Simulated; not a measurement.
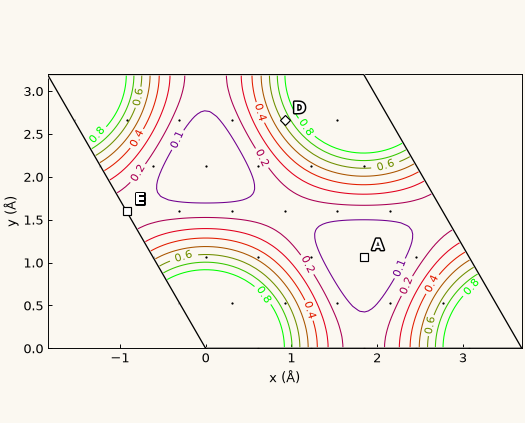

A bilayer of two YCl sheets, the upper one turned by 180 degrees about the normal (8 atoms in the cell). The upper layer of a bilayer is slid over the lower one; relaxed at each slide: nothing; the origin of the map has Cl5 above Cl4; the distance between the facing planes is held at 3.56 Å. Places are given modulo a cell vector. The map is drawn in real space over the plane of the slide. The grid has 6 × 6 points; 7 points were computed and 29 follow by symmetry. Energies are in meV/Å², from the lowest grid point. At a held distance the lowest stacking need not be the one that binds best once the distance relaxes. Theory: DFT PBE+D3(BJ), scalar-relativistic, plane waves, PAW. Settings: cutoff 420 eV, k-mesh 9×9×1, gaussian smearing 0.1 eV, no spin polarisation.

The picture shows contour lines labelled in meV/Å² (none above 0.8), dots at the grid points, the outline of one cell of the plane, lettered points. Between grid points the surface is interpolated.

What kind of point is each of A, D, E: minimum, saddle, maximum or slope?

A: minimum; D: on a slope; E: saddle point. (In these two coordinates alone; a stationary point may lie a little off the grid point.)

Rank the lettered points by energy, lowest first.

A (0.00 meV/Å²), E (0.15 meV/Å²), D (0.63 meV/Å²).

The run behind this (8 atoms in its input) took 5 min (wall time) on one thread of Intel Xeon Platinum 8259CL (Skylake/Cascade Lake). Launch command: `dft run input.yaml --threads 1 --pin off --max-ram 3072MiB --backend cpu --events-out ev --progress --plain --runs-dir out`. The host was shared with other jobs. The program was a development build.
